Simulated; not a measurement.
A periodic structure is given below.

```
CELL_PARAMETERS angstrom
-4.21728 0.00000 -5.19497
5.09568 5.17706 -0.00192
5.09568 -5.17706 -0.00192
ATOMIC_POSITIONS crystal
Sn 0.00000 0.00000 0.00000
Hf 0.99213 0.49477 0.50343
Hf 0.91066 0.43010 0.93632
Hf 0.90847 0.92587 0.43178
Hf 0.41018 0.46993 0.39285
Hf 0.41303 0.96919 0.89171
Hf 0.49370 0.03773 0.46006
Hf 0.49247 0.53894 0.95976
O 0.72489 0.08665 0.81444
O 0.72095 0.58580 0.31113
O 0.17813 0.11934 0.33785
O 0.18021 0.61956 0.84181
O 0.67908 0.37545 0.58550
O 0.67570 0.87514 0.08596
O 0.22048 0.34576 0.05102
O 0.22317 0.84774 0.55235
O 0.36361 0.01686 0.14427
O 0.35926 0.51554 0.64352
O 0.54307 0.78612 0.41436
O 0.54445 0.28711 0.91302
O 0.04411 0.45124 0.25222
O 0.04423 0.94716 0.74799
O 0.85932 0.68123 0.98241
O 0.86059 0.17905 0.48148
```

What does this file describe?

Answer. The compound is Hf₇SnO₁₆. Apart from translations it has no symmetry (space group P1). Cell content 7 Hf, 1 Sn, 16 O; Z = 1. Each Sn has seven O at 2.04 to 2.32 Å. The Hf atoms are each bonded to seven O at 2.03 to 2.26 Å. Some metal-metal contacts may not be counted. The bonds build a three-dimensional framework.

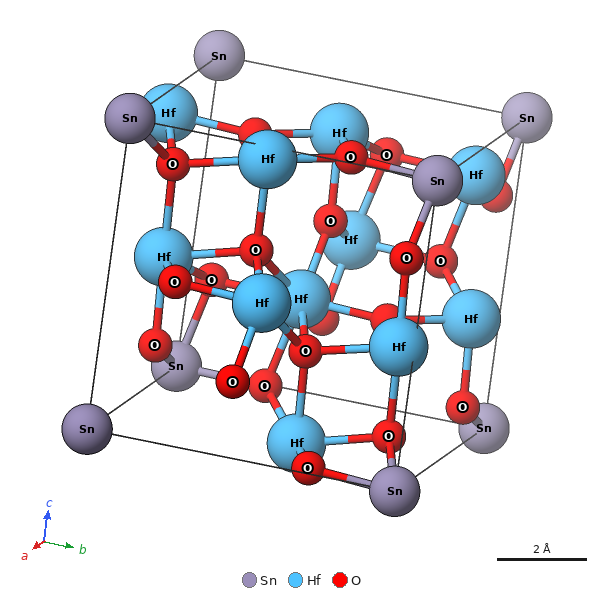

Shown here is a ball-and-stick view of the crystal, taken slightly off an axis. The frame is the simulation cell; atoms at its boundary are shown with their periodic copies.

It goes back to a structure listed in the Materials Project, repeated into a supercell with a point defect put in. The atoms were relaxed in a fixed cell with the program, DFT PBEsol, scalar-relativistic, plane waves, PAW.

Run time: the PBEsol relaxation behind this (24 atoms in its input) took 34 s on 8 threads of Arm Neoverse V1, with a peak memory of 1.3 GiB. The command was `dft run input.yaml --threads 8 --pin off --max-ram 16384MiB --backend cpu --events-out ev --progress --plain --runs-dir out`. The host was shared with other jobs. The program was a development build.
